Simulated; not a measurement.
**Run report: SnS, single-point calculation**

- system: SnS (2 atoms in the cell)
- method: DFT, PBEsol, plane waves, PAW, Ueff = 4 eV on S f

The structure derives from an entry of the Crystallography Open Database.

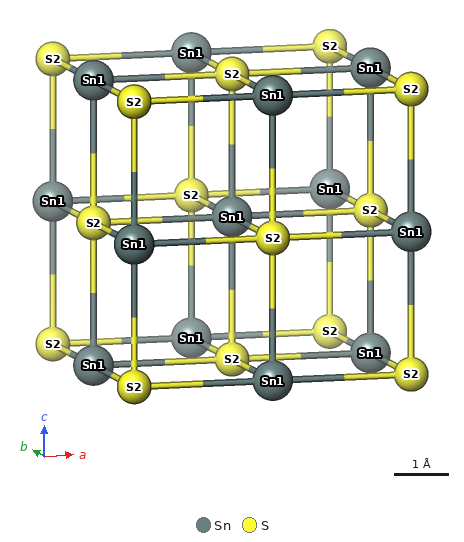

*The structure as given in the input (ball-and-stick view of the cell 4 times as large as that of the calculation, set on its symmetry axes, seen slightly off an axis; atoms are numbered from 1 in the order of the input).*

## Input file
```yaml
crystal:
  lattice:
    - [0.0, 2.7094331543, 2.7094331543]
    - [2.7094331543, 0.0, 2.7094331543]
    - [2.7094331543, 2.7094331543, 0.0]
  atoms:
    - { symbol: Sn, position: [0.5, 0.5, 0.5] }
    - { symbol: S, position: [0.0, 0.0, 0.0] }
basis:
  ecutwfc: 420
kpoints:
  mp_grid: { grid: [12, 12, 12] }
hamiltonian:
  xc: pbesol
  hubbard: { sites: [{ species: S, l: f, u_eff: 4.0 }] }
scf:
  occupations: { method: fixed }
  max_iter: 100
output:
  forces: true
  eigenvalues: true
  stress: true
```

Run on 1 thread of Arm Neoverse V2, 24 GiB of memory available, shared host.

Launched with:
```bash
dft run input.yaml --threads 1 --pin off --max-ram 3072MiB --backend cpu --events-out ev --progress --plain --runs-dir out
```

## What the program printed
```
Error: inconsistent input (hamiltonian.hubbard.sites[].l, hamiltonian.hubbard.sites[].shell): the file of S doesn't list 4f, and it can't be added: PBE doesn't bind the shell 4f of the free atom, whose level lies at +1.13 eV. Type an atom or ion with it (hamiltonian.pseudopotentials.projection_atoms), take another file or name another shell
```

## Outcome

- outcome: refused by the program
- space group (tolerance 0.01 Å): Fm-3m (225)

## What went wrong

The input was spoiled on purpose: a U on a shell that isn't there (`hamiltonian.hubbard`). The program refused the input: “inconsistent input (hamiltonian.hubbard.sites[].l, hamiltonian.hubbard.sites[].shell): the file of S doesn't list 4f, and it can't be added: PBE doesn't bind the shell 4f of the free atom, whose level lies at +1.13 eV …”

Time and hardware: the run behind this (2 atoms in its input) lasted 0.38 s of wall time on one thread of Arm Neoverse V2. The machine was shared, and the program was a development build.
